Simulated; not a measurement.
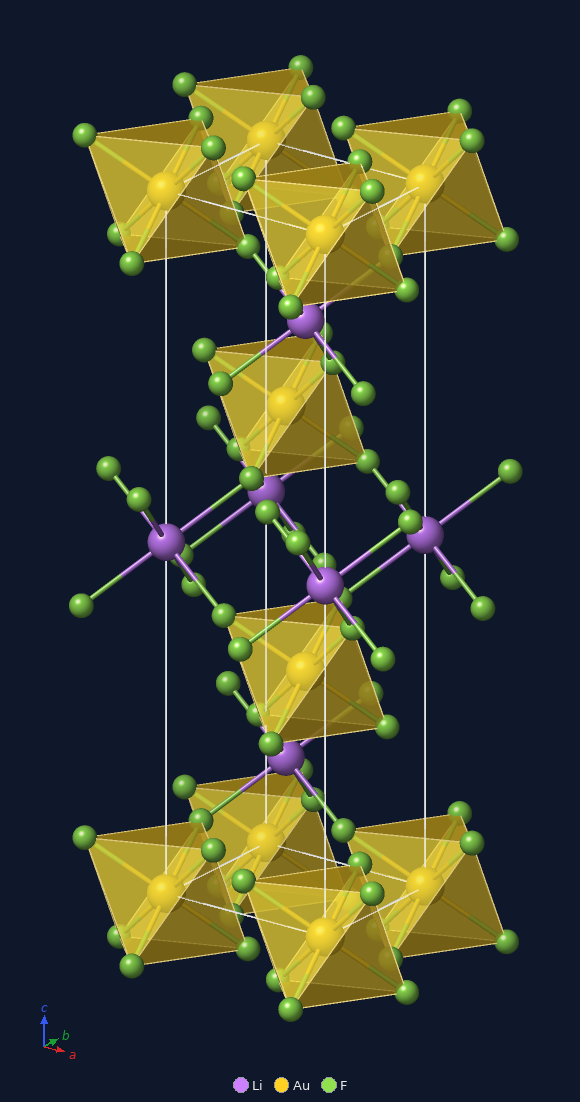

Crystal structure, polyhedral style, seen slightly off an axis. The parallelepiped is the conventional unit cell. A few atoms beyond the faces are included.

LiAuF6, space group R-3 (No. 148), a = 4.958 Å, b = 4.958 Å, c = 13.645 Å, α = 90.00°, β = 90.00°, γ = 120.00°. Starting structure: a structure listed in the Materials Project. Earlier steps of the study, as a rule a relaxation of our own, may have changed the cell and positions, so they can lie some per cent off the listed ones. An electronic-structure calculation with the program was run on it.

This one geometry was computed with an electronic-structure code (DFT, plane waves, PAW) at five levels of theory: PBE0, HSE06, PBE with spin-orbit coupling, r2SCAN and PBE. It was relaxed beforehand with r2SCAN.

### Which level gives the highest pressure at this volume, and what does that say about its equilibrium volume?

Highest: PBE with spin-orbit coupling (5.3 GPa) and PBE (5.2 GPa), which points to the largest equilibrium volume. Lowest, with the smallest volume: PBE0 (-1.2 GPa) and HSE06 (-1.2 GPa). Levels within 0.5 GPa of each other can't be told apart.

### How does the band gap change with the level of theory?

PBE: a gap of 2.20 eV, indirect; PBE with spin-orbit coupling: a gap of 2.21 eV, indirect; r2SCAN: a gap of 2.64 eV, indirect; HSE06: a gap of 4.28 eV, indirect; PBE0: a gap of 5.07 eV, indirect.

### Collect the results in a table.

| level | cutoff (eV) | k-mesh of the run's cell | gap (eV) | pressure (GPa) |
| --- | --- | --- | --- | --- |
| PBE0 | 420 | 4×4×4 | 5.07 | -1.2 |
| HSE06 | 420 | 4×4×4 | 4.28 | -1.2 |
| PBE with spin-orbit coupling | 420 | 6×6×6 | 2.21 | 5.3 |
| r2SCAN | 500 | 6×6×6 | 2.64 | 0.0 |
| PBE | 420 | 6×6×6 | 2.20 | 5.2 |

Gaps are taken on the k-mesh, the band path or extra points of each run.

Time and hardware: 5 timed runs behind this (inputs of 8 atoms) took 2.7 to 83 s of wall time each (median 13 s), on 4 threads of Intel Xeon Platinum 8488C (Sapphire Rapids). For example: PBE band structure, 2.7 s; r2SCAN single point, 4.1 s; HSE06 single point, 60 s; PBE0 single point, 83 s. Launch command: `dft run input.yaml --threads 4 --pin off --max-ram 5529MiB --backend cpu --events-out ev --progress --plain --runs-dir out`. Each time covers all that its run computed. The hosts were shared with other jobs. The program was a development build.
